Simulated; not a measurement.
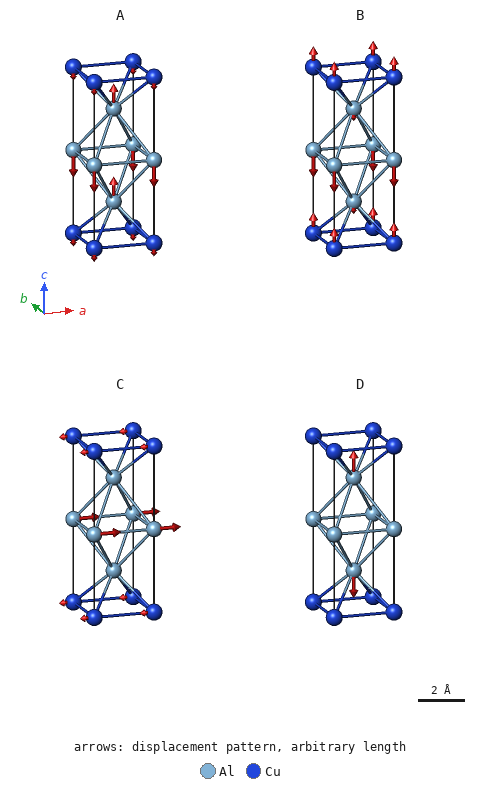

Four optical modes of solid Al$_{3}$Cu at the zone centre, in no order (one member of each degenerate set). The red arrows are the displacements of the atoms (eigenvector over the root of the mass), of arbitrary overall length and sign. The picture is a ball-and-stick view of the cell of the calculation, seen slightly off an axis.

Level of theory: DFT LDA, scalar-relativistic, plane waves, PAW. Settings: plane-wave cutoff 420 eV; k-point mesh 16 × 16 × 6; occupations fermi dirac; smearing width 0.15 eV; no spin polarisation.

The frequencies depend somewhat on the k-mesh and the smearing.

Order them from the lowest to the highest frequency (imaginary ones first).

C (94 cm⁻¹), B (200 cm⁻¹), D (258 cm⁻¹), A (296 cm⁻¹). C, E_u: The Al (2h) atoms hardly move; the Al (1b) sublattice moves against the Cu sublattice, along a; the kinetic energy is shared as Al 74 %, Cu 26 %. B, A₂u: The Al (1b) and Al (2h) sublattices move against the Cu sublattice, along c; the kinetic energy is shared as Al 53 %, Cu 47 %. D, A₁g: The Al (1b) and Cu atoms stay at rest; all motion is along c; atoms of one kind move against one another, with no net shift of their sublattice. A, A₂u: The Al (1b) and Cu sublattices move against the Al (2h) sublattice, along c; the kinetic energy is shared as Al 91 %, Cu 9 %. The crystal is metallic in this run.

Time and hardware: a run of the LDA phonon calculation behind this took 2.4 min on one thread of Intel Xeon Platinum 8488C (Sapphire Rapids), with a peak memory of 1.4 GiB. Launch command: `dft run input.yaml --threads 1 --pin off --max-ram 3072MiB --backend cpu --events-out ev --progress --plain --runs-dir out`. The host was shared with other jobs. The program was a development build.
